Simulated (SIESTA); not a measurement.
System: Si (space group P6/mmm).

Method: DFT in numerical atomic orbitals with pseudopotentials, no spin polarisation; energies at scaled volumes of the given cell, shape and fractions fixed, counted from the fit's minimum, third-order Birch-Murnaghan fit (SIESTA 5.4.2). All runs: no spin polarisation.

```json
{"setting": "k mesh", "value": "12×12×11"}
{"setting": "occupations", "value": "Fermi–Dirac"}
{"setting": "smearing width", "value": "0.05 eV"}
{"setting": "potentials", "value": "PseudoDojo 0.4 standard, converted to PSML, two zetas on semicore shells"}
```

Describe the result: the pressure against volume, with one curve for each functional. The cases: PBEsol; LDA.

The fitted equilibrium volumes, smallest first, are LDA 14.604, PBEsol 14.833 Å³/atom. The fitted bulk moduli, smallest first, are PBEsol 111.4, LDA 111.9 GPa. For PBEsol, the pressure falls from 9.64 GPa at volume 13.79 Å³/atom to −4.69 GPa at 15.55 Å³/atom, and changes sign near 14.84 Å³/atom. For LDA, the pressure falls from 7.38 GPa at volume 13.79 Å³/atom to −6.02 GPa at 15.55 Å³/atom, and changes sign near 14.61 Å³/atom.

PBEsol:
| volume (Å³/atom) | pressure (GPa) |
| --- | --- |
| 13.79 | 9.64 |
| 14.08 | 6.55 |
| 14.37 | 3.76 |
| 14.67 | 1.30 |
| 14.96 | −0.92 |
| 15.25 | −2.92 |
| 15.55 | −4.69 |

LDA:
| volume (Å³/atom) | pressure (GPa) |
| --- | --- |
| 13.79 | 7.38 |
| 14.08 | 4.46 |
| 14.37 | 1.84 |
| 14.67 | −0.47 |
| 14.96 | −2.55 |
| 15.25 | −4.39 |
| 15.55 | −6.02 |

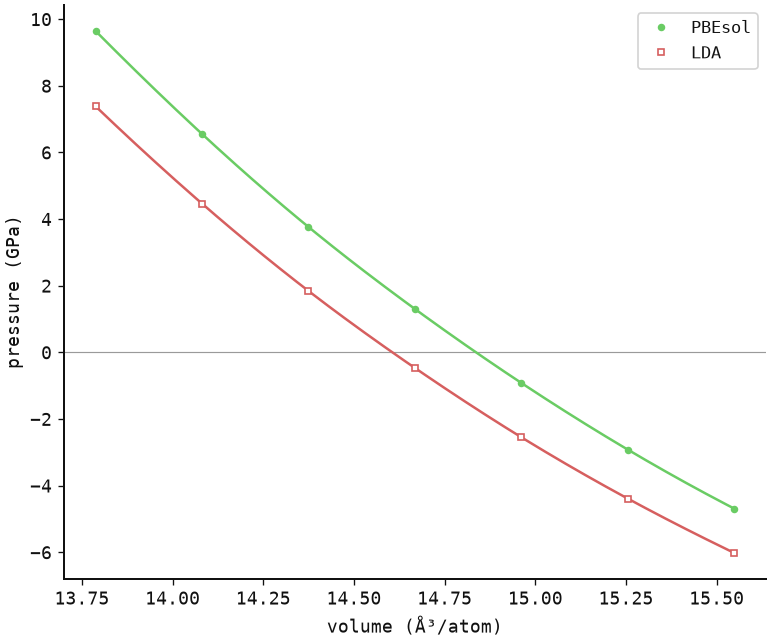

Caveats: mulliken charges mean little with such far-reaching orbitals; the atomic fractions, and in a volume scan the shape, are frozen while scaling, which makes layered, chain and framework solids too stiff.

Wall-clock times: LDA single point (7 runs), 17 to 22 s each; PBEsol single point (7 runs), 21 to 33 s each; LDA equation of state, 2.4 min; PBEsol equation of state, 3.1 min. They ran on one thread of Arm Neoverse V2 or Intel Xeon 6975P-C (Granite Rapids). Each time covers all that its run computed. The hosts were shared with other jobs.
